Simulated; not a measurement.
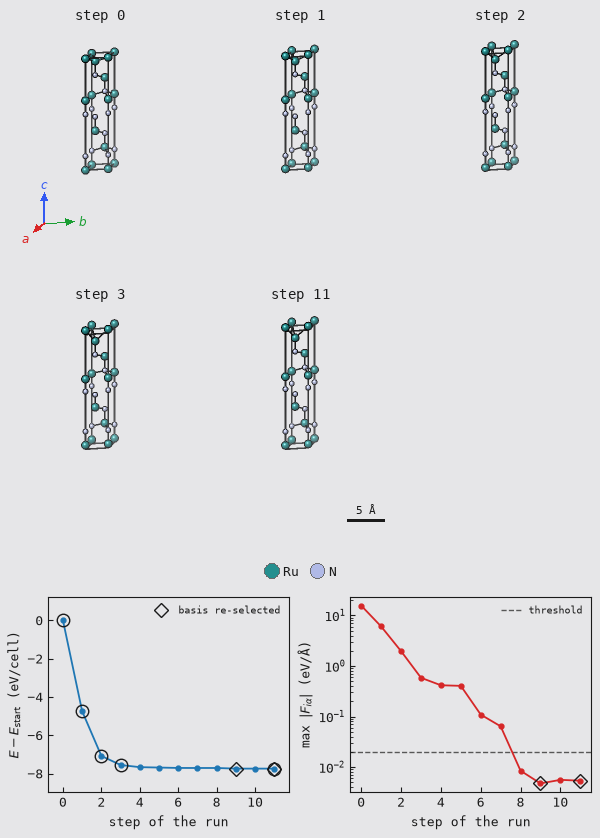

Frames of a relaxation of an interface cell of composition RuN, marked on the history of the run. Style: ball-and-stick. Shown: the cell of the calculation, slightly off an axis.

Case: antiphase boundary on (1 1 1), species swapped.

The calculation used DFT PBE, scalar-relativistic, plane waves, PAW. (plane-wave cutoff 420 eV; k-point mesh 12 × 12 × 2; occupations gaussian; smearing width 0.1 eV; no spin polarisation; cell relaxed at fixed a, b, alpha, beta, gamma; force threshold 0.02 eV/Å; at most 45 steps)

> Describe the path.

The largest moves relative to the cell, 0.54 Å, are those of Ru atoms. By element the largest moves are Ru 0.54 Å, N 0.40 Å. The drawn cell changes as follows: a = b unchanged at 3.215 Å, c 15.752 → 16.655 Å (+5.7 %); the volume changes by +5.7 %. Among the contacts that change: Ru–Ru 1.969 → 2.574 Å, N–Ru 1.969 → 1.751 Å, N–Ru 1.969 → 2.008 Å, N–Ru 1.969 → 1.939 Å. Bond angles that change, for instance: Ru–Ru–Ru 109.5° → 77.3°, N–Ru–Ru 109.5° → 133.8°, Ru–N–Ru 109.5° → 106.8°. The energy falls by 7.739 eV per cell of the calculation in 9 accepted moves (11 points after the start). Largest force component: 16 eV/Å at the start, 0.0054 eV/Å at the end. Pressure: 33.43 GPa at the start and −0.85 GPa at the end. At 2 points the geometry stayed and the basis and grid were re-selected for the new cell (energy shift of 32.8 meV per cell of the calculation at most each time). The run took 3.2 min on 2 threads of Arm Neoverse V1, on a shared host, peak memory 0.65 GiB. From step 0 to 1: Ru atoms move most (0.19 Å), volume +1.2 %, energy −4.745 eV per cell of the calculation. From step 1 to 2: N atoms move most (0.20 Å), volume +2.9 %, energy −2.331 eV per cell of the calculation. From step 2 to 3: N atoms move most (0.21 Å), volume −1.3 %, energy −0.473 eV per cell of the calculation. From step 3 to 11: N atoms move most (0.14 Å), volume +2.8 %, energy −0.189 eV per cell of the calculation.

```json
{"step": "0", "E − E(0), meV/atom": "0.00", "largest force component, eV/Å": "15.6637", "pressure, GPa": "33.43", "volume, Å³/atom": "11.753", "note": ""}
{"step": "1", "E − E(0), meV/atom": "-395.45", "largest force component, eV/Å": "6.0602", "pressure, GPa": "17.49", "volume, Å³/atom": "11.896", "note": ""}
{"step": "2", "E − E(0), meV/atom": "-589.71", "largest force component, eV/Å": "1.9675", "pressure, GPa": "1.54", "volume, Å³/atom": "12.242", "note": ""}
{"step": "3", "E − E(0), meV/atom": "-629.15", "largest force component, eV/Å": "0.5851", "pressure, GPa": "3.91", "volume, Å³/atom": "12.088", "note": ""}
{"step": "4", "E − E(0), meV/atom": "-638.54", "largest force component, eV/Å": "0.4161", "pressure, GPa": "-0.32", "volume, Å³/atom": "12.274", "note": ""}
{"step": "5", "E − E(0), meV/atom": "-640.21", "largest force component, eV/Å": "0.4051", "pressure, GPa": "-1.42", "volume, Å³/atom": "12.353", "note": ""}
{"step": "6", "E − E(0), meV/atom": "-641.97", "largest force component, eV/Å": "0.1093", "pressure, GPa": "-0.62", "volume, Å³/atom": "12.373", "note": ""}
{"step": "7", "E − E(0), meV/atom": "-642.13", "largest force component, eV/Å": "0.0641", "pressure, GPa": "-0.75", "volume, Å³/atom": "12.392", "note": ""}
{"step": "8", "E − E(0), meV/atom": "-642.14", "largest force component, eV/Å": "0.0085", "pressure, GPa": "-0.81", "volume, Å³/atom": "12.404", "note": ""}
{"step": "9", "E − E(0), meV/atom": "-644.87", "largest force component, eV/Å": "0.0047", "pressure, GPa": "-0.52", "volume, Å³/atom": "12.404", "note": "same geometry, new basis"}
{"step": "10", "E − E(0), meV/atom": "-644.86", "largest force component, eV/Å": "0.0056", "pressure, GPa": "-0.85", "volume, Å³/atom": "12.427", "note": ""}
{"step": "11", "E − E(0), meV/atom": "-644.91", "largest force component, eV/Å": "0.0054", "pressure, GPa": "-0.85", "volume, Å³/atom": "12.427", "note": "same geometry, new basis"}
```
